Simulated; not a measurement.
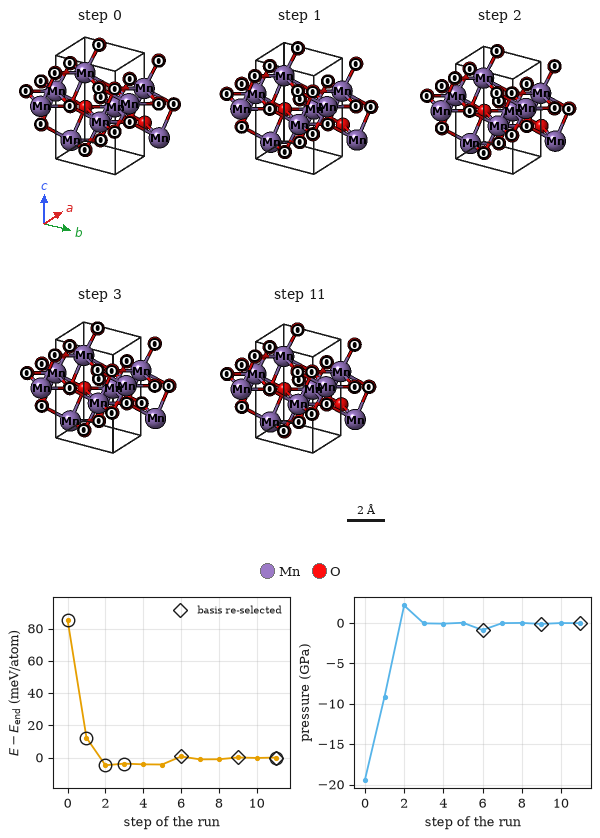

Frames of a relaxation of a crystal of MnO₂ (set up in Pmmn), marked on the history of the run. The picture is a ball-and-stick view of the cell of the calculation, seen from a free direction.

The run lets cell and atoms move.

These are results of Kohn-Sham DFT of a periodic cell, LDA, built-in PAW, not measurements.

The input:
```yaml
crystal:
  lattice:
    - [2.904158, 0.0, 0.0]
    - [0.0, 3.84481, 0.0]
    - [0.0, 0.0, 6.164264]
  atoms:
    - { symbol: Mn, position: [0.5, 0.5, 0.3433015], spin: 4.0 }
    - { symbol: Mn, position: [0.0, 0.0, 0.6566985], spin: 4.0 }
    - { symbol: O, position: [0.5, 0.0, 0.8375675] }
    - { symbol: O, position: [0.0, 0.5, 0.1624325] }
    - { symbol: O, position: [0.5, 0.0, 0.4217995] }
    - { symbol: O, position: [0.0, 0.5, 0.5782005] }
hamiltonian:
  xc: lda
  pseudopotentials: { kind: paw }
magnetization:
  spin_polarized: true
kpoints:
  mp_grid: { grid: [9, 7, 5] }
scf:
  occupations: { method: fermi_dirac, width: 0.05 }
output:
  forces: true
  stress: true
  eigenvalues: true
relax:
  f_tol: 0.01
  max_steps: 40
  cell: { stress_tol: 0.05 }
```

Launched with:
```bash
dft run input.yaml --threads 2 --pin off --max-ram 5632MiB --backend cpu --events-out ev --progress --plain --runs-dir out
```

Question: What happens along the run?

Answer: The energy falls by 85.3 meV per atom in 8 accepted moves (11 points after the start). The largest force component goes from 1.6 to 0.0047 eV/Å. The pressure goes from −19.41 to −0.03 GPa. The SCF was repeated 3 times at an unchanged geometry on a basis and grid sized afresh for the cell, which shifted the energy by 5.0 meV per atom at most. The largest moves relative to the cell, 0.090 Å, are those of O atoms. Largest moves by element: O 0.090 Å, Mn 0.044 Å. The drawn cell changes as follows: a 2.904 → 2.781 Å (−4.2 %), b 3.845 → 3.697 Å (−3.9 %), c 6.164 → 5.732 Å (−7.0 %); the volume changes by −14.4 %. Near-neighbour distances that change, for instance: Mn–O 1.982 → 1.903 Å, Mn–O 1.831 → 1.762 Å, Mn–O 2.051 → 1.995 Å. The space group stays Pmmn (No. 59). Cost: 2.6 min on 2 threads of Arm Neoverse V1, with other jobs on the host, peak memory 0.5 GiB. Energy changes below include the shifts from bases selected anew. From step 0 to 1: O atoms move most (0.09 Å), volume −9.5 %, energy −73.0 meV per atom. From step 1 to 2: O atoms move most (0.03 Å), volume −6.7 %, energy −17.0 meV per atom. From step 2 to 3: O atoms move most (0.07 Å), volume +4.1 %, energy +1.0 meV per atom. From step 3 to 11: O atoms move most (0.05 Å), volume −2.6 %, energy +3.8 meV per atom.

Limits of the set-up: only the magnetic order of this start and cell was tried (total moment 5.9 μB per cell).
